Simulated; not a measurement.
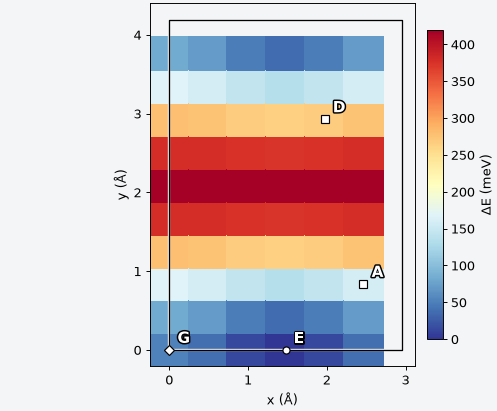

Cu on a Ta(110) slab cut from the Fm-3m phase, its upper half relaxed before the scan (16 atoms of substrate and one adsorbate in a 2 × 2 cell). Cu is moved over the surface cell at a fixed height above a rigid substrate; the origin of the map has the adsorbate above Ta13; the height is held at 3.10 Å. Places are given modulo a cell vector. The map is drawn in real space over the plane of the surface. The grid has 6 × 10 points; 24 points were computed and 36 follow by symmetry. Places are given in fractions of the 1 × 1 surface cell. Energies: meV, counted from the lowest grid point. The runs have no spin polarisation, so an open-shell adsorbate far from the surface lies too high. At a fixed height the lowest place need not be the adsorption site. Computed with DFT PBE+D3(BJ), scalar-relativistic, plane waves, PAW. Settings: cutoff 420 eV, k-mesh 5×4×1, gaussian smearing 0.1 eV, no spin polarisation.

The picture shows one coloured cell a grid point, the outline of one cell of the plane, lettered points.

**Rank the lettered points by energy, lowest first.**

E (0 meV), G (51 meV), A (159 meV), D (268 meV).

**What kind of point is each of A, D, E, G: minimum, saddle, maximum or slope?**

A: on a slope; D: on a slope; E: minimum; G: saddle point. (In these two coordinates alone; a stationary point may lie a little off the grid point.)

PAW datasets: the set soft_1.

Time and hardware: the run behind this (17 atoms in its input) took 30 min (wall time) on 4 threads of Intel Xeon 6975P-C (Granite Rapids). Launch command: `dft run input.yaml --threads 4 --pin off --max-ram 12288MiB --backend cpu --events-out ev --progress --plain --runs-dir out`. The host was shared with other jobs. The program was a development build.
